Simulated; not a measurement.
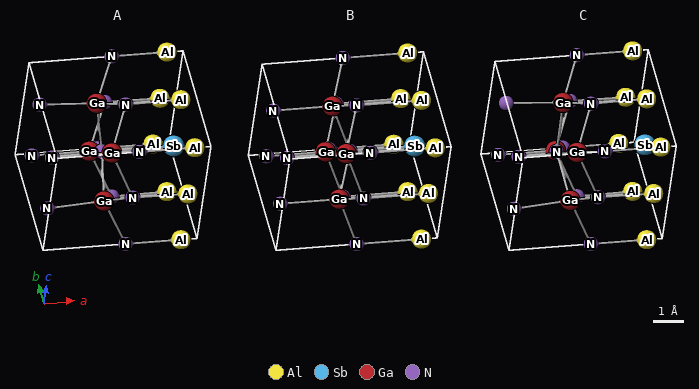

3 geometries from one relaxation of crystalline Al3Ga4SbN8 (set up in P3m1), in shuffled order. A ball-and-stick model of the cell of the calculation (origin shifted), seen from a free direction.

Case: 1 of 4 Al sites taken by Sb, cell and atoms relaxed.

The calculation used an electronic-structure code, DFT LDA, scalar-relativistic, plane waves, PAW. Settings: plane-wave cutoff 420 eV; k-point mesh 6 × 6 × 6; occupations gaussian; smearing width 0.1 eV; no spin polarisation; cell and atoms relaxed; force threshold 0.015 eV/Å; at most 60 steps.

> Put them in the order of the run, from the start to the converged end.

B, A, C. They are steps 0, 2, 11, at +214 meV per atom, +34.2 meV per atom relative to the last. The energy falls by 214 meV per atom in 9 accepted moves (11 points after the start). Largest force component: 3.7 eV/Å at the start, 0.01 eV/Å at the end. Pressure: 1.84 GPa at the start and −0.03 GPa at the end. At 2 points the geometry stayed and the basis and grid were re-selected for the new cell (energy shift of 0.3 meV per atom at most each time). The largest move relative to the cell is that of an N atom, 0.75 Å along −a. By element the largest moves are N 0.75 Å, Sb 0.16 Å, Ga 0.07 Å, Al 0.02 Å. Cell: a 5.492 → 5.217 Å (−5.0 %), b = c 6.283 → 6.376 Å (+1.5 %). Volume −2.2 %. Among the contacts that change: N–Sb 3.283 → 2.211 Å, N–Sb 2.209 → 3.006 Å, Al–N 2.209 → 1.899 Å, N–Sb 1.938 → 2.122 Å. New near contacts form: N–Sb (3.28 → 2.21 Å). Near contacts open: N–Sb (2.21 → 3.01 Å). Bond angles that change, for instance: N–Ga–N 108.0° → 88.1°, Sb–N–Ga 110.6° → 98.8°, N–Al–N 108.3° → 97.6°. The space group stays P3m1 (No. 156). Cost: 6.5 min on 2 threads of Arm Neoverse V1 (shared host), peak memory 0.8 GiB.
